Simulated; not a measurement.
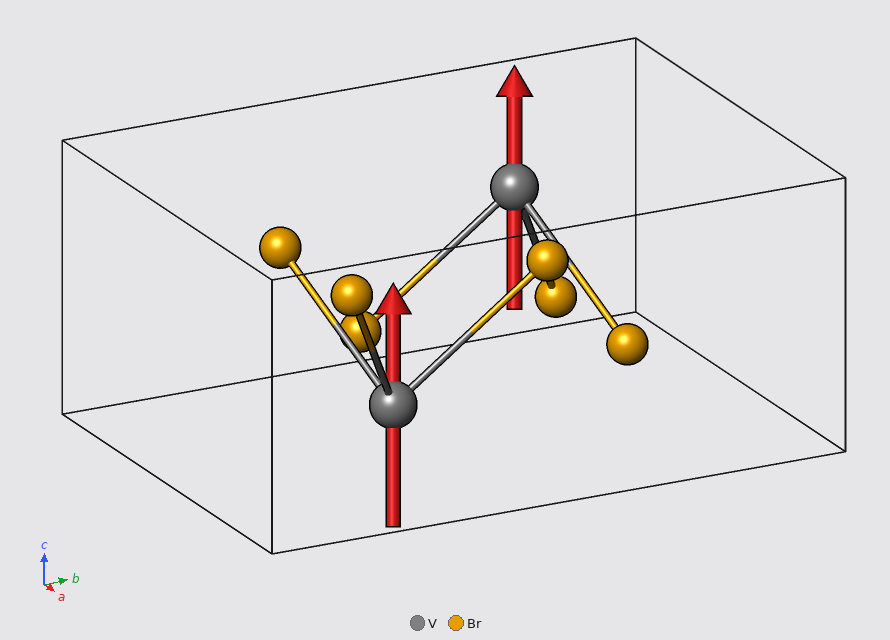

An orthographic ball-and-stick view of the structure, slightly off an axis. The lines enclose the simulation cell; boundary atoms appear with their images. Arrows are the site magnetic moments above 0.25 μB (those induced on non-metal atoms are left out); longer means larger, and red and blue are up and down (without spin-orbit coupling the axis itself is arbitrary).

This is the state reached for VBr3. Setup: unnamed code, DFT PBEsol, scalar-relativistic, plane waves, PAW; a plane-wave cutoff of 420 eV, a 6×6×10 sampling of the Brillouin zone, Gaussian smearing of 0.1 eV, collinear spins.

> What order do the moments form, and how large are they?

Ferromagnetic (within this cell). Site moments: 2 V +1.8 μB. The net spin moment of the whole cell is 4.0 μB, including what lies between the atoms and on sites without an arrow.

Starting structure: a structure listed in the Materials Project. Earlier steps of the study, as a rule a relaxation of our own, may have changed the cell and positions, so they can lie some per cent off the listed ones. It was the input of a calculation with the program.

Run time: the run behind this (8 atoms in its input, 3 SCF iterations) took 3.1 min of wall time on 2 threads of Arm Neoverse V2, with a peak memory of 1.7 GiB. The command was `dft run input.yaml --threads 2 --pin off --max-ram 5120MiB --backend cpu --events-out ev --progress --plain --runs-dir out`. The host was shared with other jobs. The program was a development build.
